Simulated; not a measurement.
## Geometry relaxation, with input and output: Ti2C (part 2 of 2)

Continued. System: Ti2C (R-3m, 3 atoms in the cell). Method: DFT PBEsol, scalar-relativistic, plane waves, PAW, no spin polarisation; cutoff 420 eV, 18×18×18 k-mesh, Gaussian smearing of 0.1 eV. The structure derives from a Materials Project entry. It belongs to a series of runs on one base structure; here: relaxed at 8 GPa.

Geometry of the input (Å; fractional positions):
```
1.5021  0.8673  4.6800
-1.5021  0.8673  4.6800
0.0000  -1.7345  4.6800
Ti 0.2466  0.2466  0.2466
Ti 0.7534  0.7534  0.7534
C  0.5000  0.5000  0.5000
```

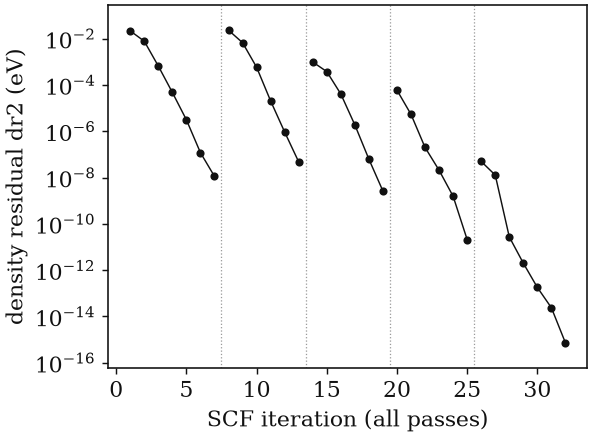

**Figure 1.** Convergence of the self-consistent field: density residual dr2 against the SCF iteration. The dotted lines part the SCF passes of the relaxation: geometry steps, rejected trials and re-solves on a re-selected basis. The 5 passes take 6 to 7 iterations each, 32 in all.

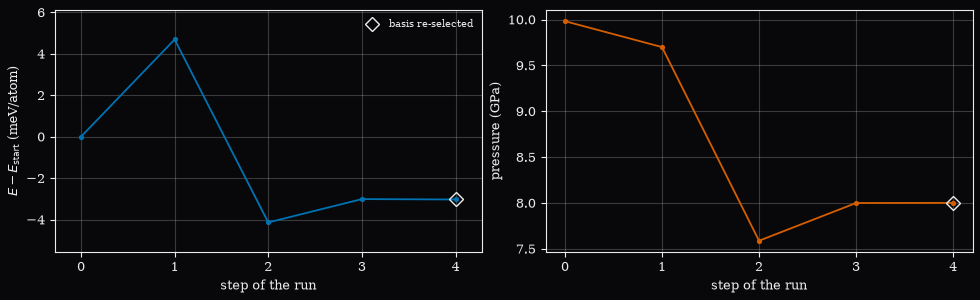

**Figure 2.** Progress of the relaxation, step by step (the first geometry is step 0 here and step 1 in the log).

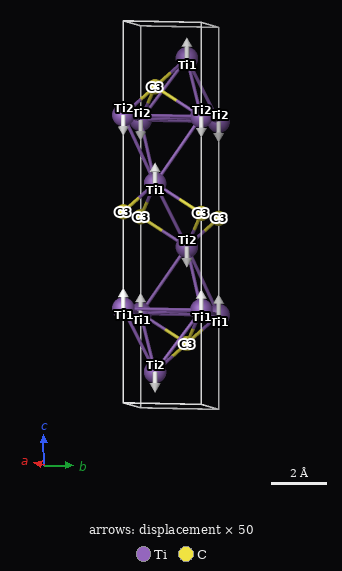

**Figure 3.** The starting structure with the displacements (without the part carried along by the change of the cell) as white arrows, magnified 50 times (ball-and-stick view of the cell 3 times as large as that of the calculation, set on its symmetry axes, seen at an oblique angle). The energy falls by 3.0 meV per atom in 3 geometry steps. Largest force component: 0.37 eV/Å at the start, 0.00059 eV/Å at the end. The pressure goes from 9.98 to 8.00 GPa. The largest moves relative to the cell, 0.016 Å, are those of Ti1 and Ti2. C stays in place. The drawn cell changes as follows: a = b 3.004 → 3.010 Å (+0.2 %), c 14.040 → 14.004 Å (−0.3 %); the volume changes by +0.2 %. Among the contacts that change: Ti1–Ti2 2.990 → 2.961 Å, Ti1–C3 2.066 → 2.076 Å, Ti1–Ti1 3.004 → 3.010 Å. The space group stays R-3m (No. 166). A last SCF at the same geometry on a re-selected plane-wave basis shifts the energy by next to nothing (0.0 meV per atom). (Atoms are counted from 1 in the order of the input.)

```
basis re-selected at this cell: Δ(F+E_penalty+E_count) = -5.507e-5 eV, ΔP = +0.002 GPa vs the last step (what re-selecting the basis moved, of the pressure what is left beyond the Pulay correction that the steps carried, after the strain that the cell walked since its last selection, with what the two solves' SCF thresholds leave and, on support functions, any second-order correction that the steps lacked; it is no measure of the basis error at this ecutwfc). This SCF's stress stands 1.52e-2 GPa from its target on what of the cell is left free (relax.cell.stress_tol is 8.00e-2 GPa) and its largest allowed force component is 5.93e-4 eV/Å (relax.f_tol is 8.00e-3 eV/Å): within both
SCF converged after 7 iterations
Free energy (F): -5196.564689 eV
Harris-Foulkes:  -5196.564689 eV  (|F-HF|=2.73e-12)
Internal energy: -5196.556572 eV  (E = F + TS)
E sigma→0 (E₀):  -5196.560631 eV
Entropy (-TS):   -0.008117 eV (-2.706 meV/atom)
Fermi energy:    14.399881 eV
--- Per-component energies (eV) ---
  E_band       = -258.623538
  E_kinetic    = 639.764815
  E_local      = -1648.568569  (includes V_loc(G=0)·N_el)
  E_nonlocal   = 42.928368
  E_hartree    = 680.353342
  E_xc         = -244.675460
  E_vxc        = -307.100457  (∫ρ·V_xc dr)
  E_paw        = -2139.390310  (= ΣΔE_a)
  E_vpaw       = -346.354616  (= ΣTr[D̂ρ^β])
  E_aug_tail   = 0.000236  (compensation charges beyond the density's cutoff)
  E_ewald      = -2527.268863
  E_core_change = 0.299869  (= ΣΔE_core)
  E_smearing   = -0.008117  (= −TS)
  E_closure    = 0.000000  (closes the sum)
  Σ components = -5196.564689   (vs F -5196.564689, Δ=0.00e0)
--- Forces (eV/Å), atoms counted from 1 ---
  atom   1  Ti    -0.00000000    -0.00000000     0.00059263
  atom   2  Ti     0.00000000     0.00000000    -0.00059263
  atom   3  C      0.00000000     0.00000000     0.00000000
  max |Σ_I F_I| component: 7.40e-17 eV/Å
--- Stress (GPa, compression-positive) ---
        8.009907       0.000000      -0.000000
        0.000000       8.009907       0.000000
       -0.000000       0.000000       7.984762
  P = ⅓ Tr σ = 8.0015 GPa (80.015 kbar)
--- Band table (eV; the first three rows and the last of 580) ---
  k-point 0: bands = ["-41.8890", "-41.7518", "-18.6686", "-18.0281", "-18.0281", "-17.9371", "-17.9326", "-17.9326", "2.9058", "9.3435", "11.8219", "11.8219", "12.5002", "14.9208", "14.9208", "15.4905", "16.5497", "16.5497"]
  k-point 1: bands = ["-41.8861", "-41.7511", "-18.6613", "-18.0410", "-18.0308", "-17.9467", "-17.9405", "-17.9360", "2.9545", "9.4046", "11.5921", "11.8357", "12.6775", "14.8638", "14.9570", "15.5159", "16.4026", "16.5570"]
  k-point 2: bands = ["-41.8779", "-41.7489", "-18.6401", "-18.0777", "-18.0386", "-17.9871", "-17.9506", "-17.9457", "3.0944", "9.5819", "11.1959", "11.8721", "12.9064", "14.6996", "15.0629", "15.5908", "16.0583", "16.5913"]
  k-point 579: bands = ["-41.8390", "-41.8027", "-18.3977", "-18.2243", "-17.9886", "-17.9886", "-17.9728", "-17.9728", "3.2471", "8.5366", "12.0254", "12.0254", "13.7086", "14.3591", "15.3403", "15.3403", "16.3881", "16.3881"]
--- Relaxed structure (4 steps of the walk, 4 accepted, 1 SCFs on fresh bases) ---
  F+E_penalty+E_count = -5196.56468928 eV   max|allowed force component| = 5.926e-4 eV/Å   (the final SCF, on the basis selected at the relaxed cell)
  cell:  # Å, volume = 36.6392 Å³
    - [1.5052365268270278, 0.8690487139410176, 4.668163332863705]
    - [-1.5052365268270278, 0.8690487139410176, 4.668163332863705]
    - [-7.373455745109212e-35, -1.7380974279319081, 4.66816333285442]
  atoms:
    - { symbol: Ti, position: [0.24772484374354048, 0.24772484374354048, 0.24772484374354048] }
    - { symbol: Ti, position: [0.7522751562564594, 0.7522751562564594, 0.7522751562564594] }
    - { symbol: C, position: [0.49999999999999994, 0.49999999999999994, 0.5] }
```

**Trajectory as extended XYZ (Å, eV, eV/Å), 5 frames, from step=1 to step=5**
```
3
Lattice="1.5021 0.8673 4.6800 -1.5021 0.8673 4.6800 0.0000 -1.7345 4.6800" Properties=species:S:1:pos:R:3:forces:R:3 step=1 energy=-5196.55561 pressure_GPa=9.98
Ti    0.0000    0.0000    3.4625    0.0000   0.0000   0.3676
Ti    0.0000    0.0000   10.5775    0.0000   0.0000  -0.3676
C     0.0000    0.0000    7.0200    0.0000   0.0000   0.0000
3
Lattice="1.5023 0.8674 4.6339 -1.5023 0.8674 4.6339 0.0000 -1.7347 4.6339" Properties=species:S:1:pos:R:3:forces:R:3 step=2 energy=-5196.54154 pressure_GPa=9.70
Ti    0.0000    0.0000    3.4530    0.0000   0.0000  -0.0733
Ti    0.0000    0.0000   10.4487    0.0000   0.0000   0.0733
C     0.0000    0.0000    6.9509    0.0000   0.0000   0.0000
3
Lattice="1.5065 0.8698 4.6694 -1.5065 0.8698 4.6694 0.0000 -1.7395 4.6694" Properties=species:S:1:pos:R:3:forces:R:3 step=3 energy=-5196.56801 pressure_GPa=7.59
Ti    0.0000    0.0000    3.4698    0.0000   0.0000  -0.0103
Ti    0.0000    0.0000   10.5385    0.0000   0.0000   0.0103
C     0.0000    0.0000    7.0042    0.0000   0.0000   0.0000
3
Lattice="1.5052 0.8690 4.6682 -1.5052 0.8690 4.6682 0.0000 -1.7381 4.6682" Properties=species:S:1:pos:R:3:forces:R:3 step=4 energy=-5196.56463 pressure_GPa=8.00
Ti    0.0000    0.0000    3.4693    0.0000   0.0000   0.0006
Ti    0.0000    0.0000   10.5352    0.0000   0.0000  -0.0006
C     0.0000    0.0000    7.0022    0.0000   0.0000   0.0000
3
Lattice="1.5052 0.8690 4.6682 -1.5052 0.8690 4.6682 0.0000 -1.7381 4.6682" Properties=species:S:1:pos:R:3:forces:R:3 step=5 energy=-5196.56469 pressure_GPa=8.00
Ti    0.0000    0.0000    3.4693    0.0000   0.0000   0.0006
Ti    0.0000    0.0000   10.5352    0.0000   0.0000  -0.0006
C     0.0000    0.0000    7.0022    0.0000   0.0000   0.0000
```

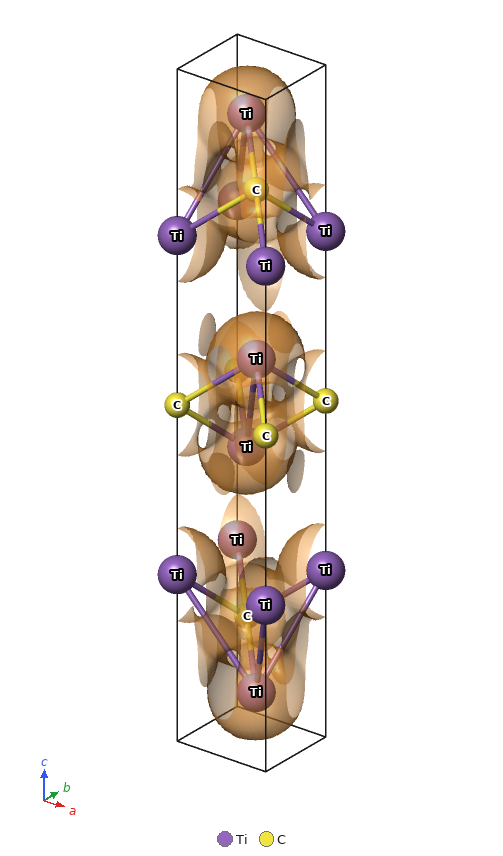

**Figure 4.** Isosurface of the valence pseudo-density at 0.4 e/Å³ (orange), seen slightly off an axis. Sticks mark near contacts. The outline is the cell set on symmetry axes. At this value the density is joined into sheets; it holds about 80 % of the electrons treated as valence (semicore included). It is pinched off along the Ti–Ti (2.86 Å) contacts. On the grid the lowest density along these lines, outside the cores, is 0.59 e/Å³ (Ti–C, 2.08 Å) and 0.26 e/Å³ (Ti–Ti, 2.86 Å). The plotted fields are those of the smooth pseudo-waves, so they aren't physical inside the PAW spheres.

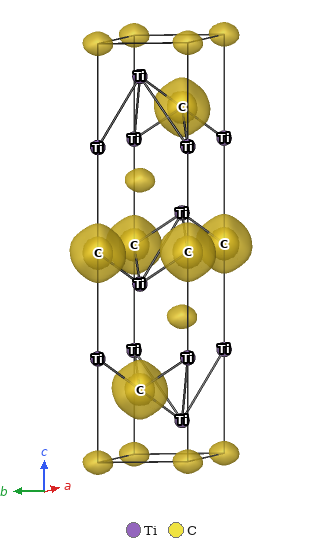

**Figure 5.** Isosurface of the ELF at 0.7 (yellow), seen at an oblique angle. Only the valence region is drawn (cores and ρ < 0.01 e/Å³ removed). Sticks mark near contacts. The outline is the cell set on symmetry axes. Profiles from the grid: Ti–C (2.08 Å): the ELF is about 0.25 at the midpoint; a polar contact without a shared pair, in a metal. Ti–Ti (2.86 Å): the ELF is about 0.20 at the midpoint; no localised pair between them.

**Key numbers**

- outcome: converged
- space group (tolerance 0.01 Å): R-3m (166)
- electrons treated: 28
- free energy: −5196.5647 eV
- Fermi energy: 14.400 eV
- gap on the k-point mesh: none (metallic)
- pressure: 8.00 GPa
- final volume: 36.64 Å³
- largest force (length of the vector) at the end: 0.001 eV/Å
- final cell: a = 4.981 Å, b = 4.981 Å, c = 4.981 Å, α = 35.18°, β = 35.18°, γ = 35.18°
- wall time: 38 s
- peak memory: 0.69 GiB

The cell was relaxed to the target pressure of the input; what is minimised is then the enthalpy E + pV.

Hardware used: one thread of AMD EPYC 9R45 (Zen 5). The host was shared with other jobs. The program was a development build.
